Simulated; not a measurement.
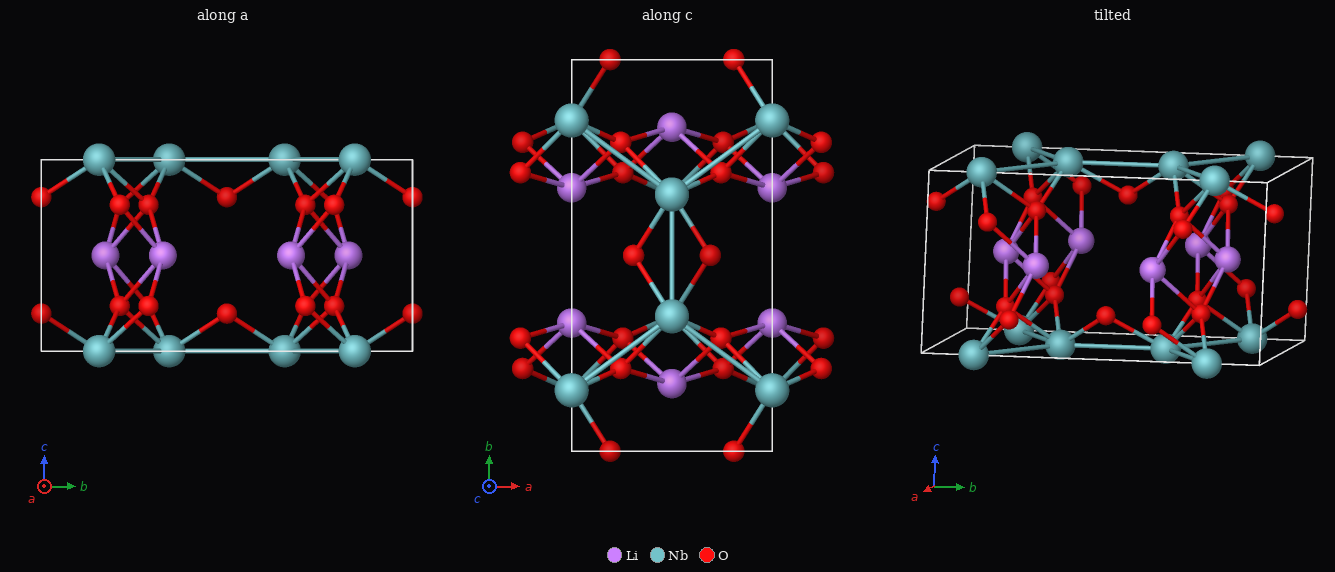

Drawn in the ball-and-stick manner and seen along the a axis, along the c axis and slightly off an axis. The conventional unit cell is drawn as a box. Some neighbours outside the box are added. Cell: a = 5.020 Å, b = 9.655 Å, c = 5.059 Å, α = 90.00°, β = 99.98°, γ = 90.00°.

What structure is drawn here?

- It has the composition LiNbO3.
- Space group C2/m (No. 12), lattice base-centred monoclinic.
- The cell comprises 4 formula units: 4 Li, 4 Nb, 12 O.

Its origin is a structure listed in the Materials Project. It was relaxed at fixed volume with DFT LDA, scalar-relativistic, plane waves, PAW.

The LDA fixed-volume relaxation behind this took 56 s of wall time on 2 threads of Intel Xeon 6975P-C (Granite Rapids). Shared host; development build.
